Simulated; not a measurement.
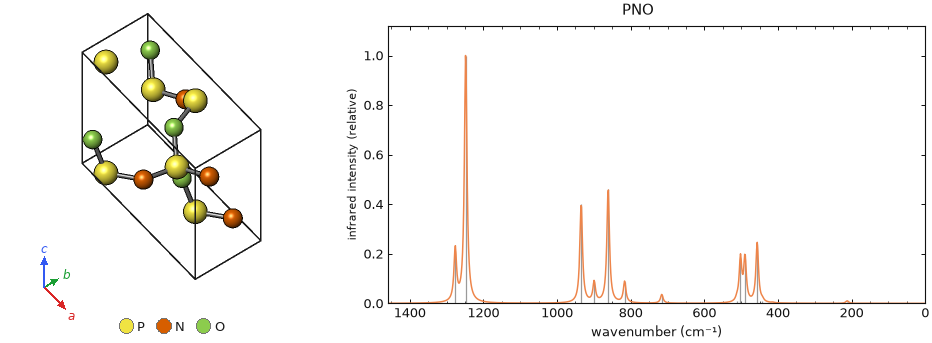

How it was computed, with an electronic-structure code: perturbation theory at the zone centre of a relaxed insulator, optical modes (intensities summed over a level), dielectric tensors and Born charges, a negative frequency is imaginary, spin-unpolarised plane waves. Level: PBEsol.

- periodic directions: 3
- potentials: PAW
- wave cutoff: 420 eV
- k mesh: 6×6×6

Structure:
```
P N O
1.0
     3.29465   -3.29979    0.00522
     3.29465    3.29979    0.00522
    -3.03842    0.00000    3.49946
P N O
2 2 2
Cartesian
  2.4388 -2.3760 0.0049
  0.9196 2.3760 1.7546
  2.9392 -1.1836 0.8865
  1.4200 1.1836 2.6362
  0.6439 -2.8949 2.6224
  2.1631 2.8949 0.8727
```

**Figure.** Infrared spectrum of the zone-centre phonons for PNO, space group Cc (No. 9). Lines are broadened by Lorentzians of 8.3 cm⁻¹ full width; the spectrum is scaled to its strongest line. These are zero-field (TO) frequencies; inactive modes don't show. The conventional cell is drawn beside the plot.

The strongest infrared line is at 1248.2 cm⁻¹, followed by 861.2 (46 % of it), 934.5 (40 % of it) and 456.4 (24 % of it).

Timing: the PBEsol phonon run behind this took 81 s on 4 threads of Arm Neoverse V1, with a peak memory of 1 GiB. Launch command: `dft run input.yaml --threads 4 --pin off --max-ram 5529MiB --backend cpu --events-out ev --progress --plain --runs-dir out`. The host was shared, so the time is rough. The program was a development build.
